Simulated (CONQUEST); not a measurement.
**Run report: Al, single-point calculation**

- system: Al (2 atoms in the cell)
- method: Kohn-Sham DFT of a periodic cell, PBE, PseudoDojo NC PBE, no spin polarisation (CONQUEST 1.3)

The structure derives from an entry of the Crystallography Open Database. It belongs to a series of runs on one base structure; here: atoms of the box moved at random by about 0.05 A.

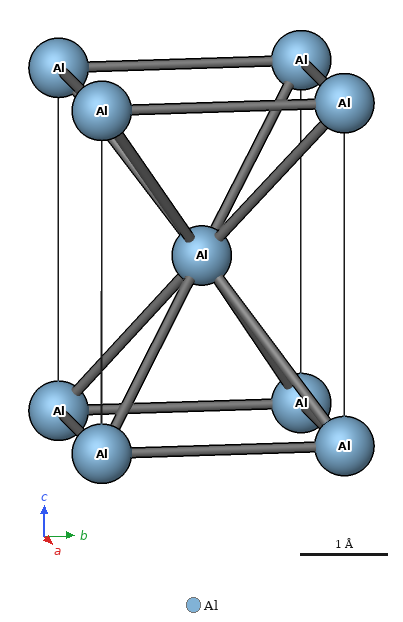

**Figure 1.** The structure (ball-and-stick view of the cell of the calculation, seen slightly off an axis). Near neighbours in the crystal (not all of them lie inside the picture): Al has 12 Al at 2.82 to 2.90 Å.

**Results in brief**

- outcome: converged
- space group (tolerance 0.01 Å): P-1 (2)
- electrons treated: 6
- free energy: −125.8508 eV
- Fermi energy: −5.699 eV
- gap on the k-point mesh: none (metallic)
- pressure: 0.26 GPa
- largest force (length of the vector): 0.114 eV/Å
- hardware: 1 thread of AMD EPYC (Zen 5), 176 GiB of memory available, shared host
- wall time: 42 s
- peak memory: 0.83 GiB

**The input**
```
IO.Title Al
IO.Coordinates coords.dat
IO.FractionalAtomicCoords T
IO.Iprint 2
IO.Iprint_init 1
General.NumberOfSpecies 1
General.PseudopotentialType hamann
AtomMove.TypeOfRun static
AtomMove.FullStress T
Grid.GridCutoff 200
DM.SolutionMethod diagon
Diag.MPMesh T
Diag.GammaCentred T
Diag.MPMeshX 9
Diag.MPMeshY 9
Diag.MPMeshZ 7
Diag.kT 0.00183747
minE.SCTolerance 1e-6
SC.MaxIters 100
IO.AtomChargeOutput T
%block ChemicalSpeciesLabel
1 26.980 Al
%endblock
```

Command:
```bash
Conquest
```

**Log**
```
Simulation cell dimensions:     5.4112 a0 x     5.4112 a0 x     7.6527 a0

      Atomic coordinates (a0)
         Atom         X         Y         Z  Species
            1    0.0893    5.4013    7.6452        1
            2    2.6828    2.7211    3.8308        1

         Monkhorst-Pack mesh:   9 x   9 x   7 gamma-centred
        This calculation includes non-local pseudopotentials,
         with a maximum core radius of      8.23709393

    Job title: Al
    Job to be run: static calculation

    Ground state search:
      Support functions represented with PAO basis
      1:1 PAO to SF mapping
      Non-spin-polarised electrons
      Solving for the K matrix using diagonalisation
      Using Fermi-Dirac smearing

    Integration grid size:     36 x   36 x   60

    Integration grid spacing:  0.150 a0 x 0.150 a0 x 0.128 a0

    Number of species:  1
    --------------------------------------------------------
    |   #  mass (au)  Charge (e)  SF Rad (a0)  NSF  Label  |
    --------------------------------------------------------
    |   1     26.980       3.000        8.417   13  Al     |
    --------------------------------------------------------
          SCF tolerance:                 0.00000100
          SCF iterations:               100

    The functional used will be GGA PBE96

           radial cut-off to be used is taken to be max PAO cut-off radius for this species:    8.237094

           greatest ang. mom. for making density from PAOs:  2
    Minimum blocs/proc is     1215. Maximum blocs/proc is     1215
    set_atom_dens: In set_atomic_density, electrons :       6.000000000000
 matrix_size & matrix_size_padH =           26          26

    Screened ion int: energy:      -2.390191503967 Ha

    new_SC_potl: Starting.  Tolerance:  0.10000E-05

    PulayMixSC: Starting Pulay mixing, A_up =  0.500 A_dn =  0.500
    PulayMixSC: Spin non-polarised calculation.
          Harris-Foulkes Energy            :        -4.625500005527084 Ha
          GroundState Energy (E-(1/2)TS)   :        -4.625577315150855 Ha
          Free Energy (E-TS)               :        -4.625654624774627 Ha
          DFT Total Energy                 :        -4.624744118117474 Ha
          Total number of electrons        :         5.999999999999842
    PulayMixSC: Pulay iteration     1 residual:              0.45376E-02
          Harris-Foulkes Energy            :        -4.624955056089129 Ha
          GroundState Energy (E-(1/2)TS)   :        -4.625033424376263 Ha
          Free Energy (E-TS)               :        -4.625111792663398 Ha
          DFT Total Energy                 :        -4.624768236380966 Ha
          Total number of electrons        :         6.000022230848964
    PulayMixSC: Pulay iteration     2 residual:              0.22319E-02
          Harris-Foulkes Energy            :        -4.624772611152926 Ha
          GroundState Energy (E-(1/2)TS)   :        -4.624852198040938 Ha
          Free Energy (E-TS)               :        -4.624931784928950 Ha
          DFT Total Energy                 :        -4.624772296066957 Ha
          Total number of electrons        :         6.000043810042205
    PulayMixSC: Pulay iteration     3 residual:              0.61173E-04
          Harris-Foulkes Energy            :        -4.624772512059335 Ha
          GroundState Energy (E-(1/2)TS)   :        -4.624852096081359 Ha
          Free Energy (E-TS)               :        -4.624931680103384 Ha
          DFT Total Energy                 :        -4.624772503289567 Ha
          Total number of electrons        :         6.000043634351746
    PulayMixSC: Pulay iteration     4 residual:              0.16452E-04
          Harris-Foulkes Energy            :        -4.624772566431204 Ha
          GroundState Energy (E-(1/2)TS)   :        -4.624852147227148 Ha
          Free Energy (E-TS)               :        -4.624931728023092 Ha
          DFT Total Energy                 :        -4.624772565174462 Ha
          Total number of electrons        :         6.000043846444989
    PulayMixSC: Pulay iteration     5 residual:              0.50833E-05
          Harris-Foulkes Energy            :        -4.624772906574233 Ha
          GroundState Energy (E-(1/2)TS)   :        -4.624852484745074 Ha
          Free Energy (E-TS)               :        -4.624932062915916 Ha
          DFT Total Energy                 :        -4.624772906572489 Ha
          Total number of electrons        :         6.000044182042368
    PulayMixSC: Pulay iteration     6 residual:              0.17002E-06
    PulayMixSC: Reached SCF tolerance of  0.17002E-06 after      6 iterations
      | Number of electrons      =         6.000044
      |* band energy as 2Tr[K.H] =        -2.235200890987697 Ha
      |  screened ion-ion energy =        -2.390191503966540 Ha
      |  Ha correction           =         0.000525952202870 Ha
      |  XC correction           =         0.000093777845273 Ha
      | GS Energy as E-(1/2)TS   =        -4.624852484745074 Ha
      | Free Energy as E-TS      =        -4.624932062915916 Ha
      |* Harris-Foulkes energy   =        -4.624772906574233 Ha
      |* DFT total energy        =        -4.624772906572489 Ha
      |  estimated accuracy      =        -0.000000000001743 Ha

    force: Forces on atoms (Ha/a0)
    force:  Atom   X              Y              Z
    force:     1  -0.0020821481   0.0004684326   0.0006291775
    force:     2   0.0020487496  -0.0004629042  -0.0006092797

    force: Maximum force :        0.00208215(Ha/a0) on atom         1 in x direction
    force: Force Residual:        0.00220607 Ha/a0
    force: Total stress:         -0.45029381     0.02984890     0.00520387 GPa
                             0.02984890    -0.47907705    -0.00197993
                             0.00520387    -0.00197993     0.14055900
    force: Average pressure:      0.26293729 GPa

    force: Finished force
    get_E_and_F: Change in energy during last step of electronic optimisation: -0.34014E-06

    BIBLIOGRAPHY: Please consider citing the following references in the conquest.bib file

    CONQUEST:         Bowler2002pt, Miyazaki2004, Nakata2020
    Basis:            Bowler2019
    DM:               Bowler:2006xr
    Pseudopotentials: Hamann2013, Bowler2019
    XC functional:    Perdew1996
```

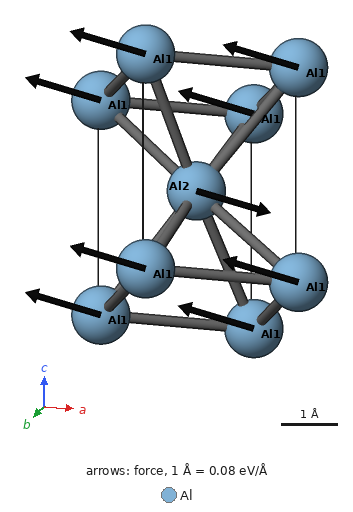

**Figure 2.** Forces on the atoms as black arrows (ball-and-stick view of the cell of the calculation, seen at an oblique angle; atoms are numbered from 1 in the order of the input). The largest act on Al1, Al2 (0.11 eV/Å). The geometry is not a stationary point of this energy.
